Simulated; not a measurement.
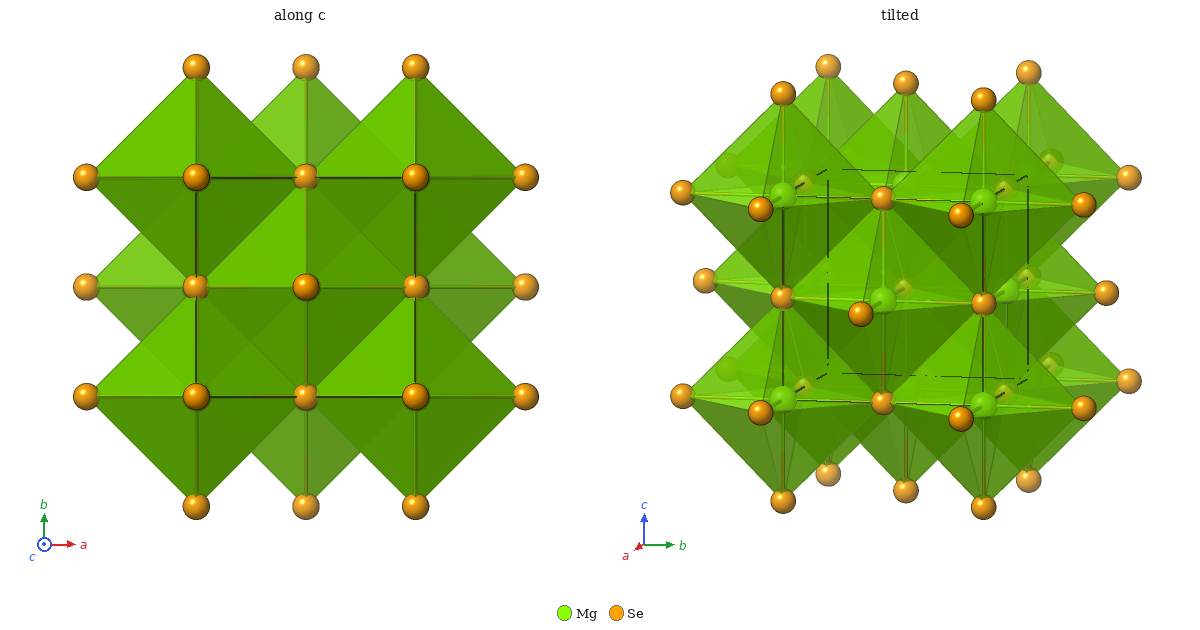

This polyhedral model is shown along the c axis and slightly off an axis. Lines trace the edges of the conventional unit cell. Some neighbours outside the box are added.

MgSe, space group Fm-3m (No. 225), a = 5.51 Å, b = 5.51 Å, c = 5.51 Å, α = 90.00°, β = 90.00°, γ = 90.00°.

Setup: unnamed code, DFT PBE, scalar-relativistic, plane waves, PAW; a basis cut at 420 eV, k-points about 0.25 Å⁻¹ apart, Gaussian smearing of 0.02 eV, no spin polarisation.

How large a gap does the method give, if there is one?

Answer. A semiconductor at this level, with a gap of 1.77 eV on the k-mesh (the true edges may lie between mesh points, so the gap can be somewhat smaller).

The initial geometry was a structure as deposited in the Crystallography Open Database. The picture shows the end point of a geometry optimisation with the program, DFT PBE, scalar-relativistic, plane waves, PAW.

Time and hardware: a run of the PBE cell relaxation behind this (2 atoms in its input) took 5.2 s of wall time on one thread of Arm Neoverse V2. The host was shared with other jobs. The program was a development build.
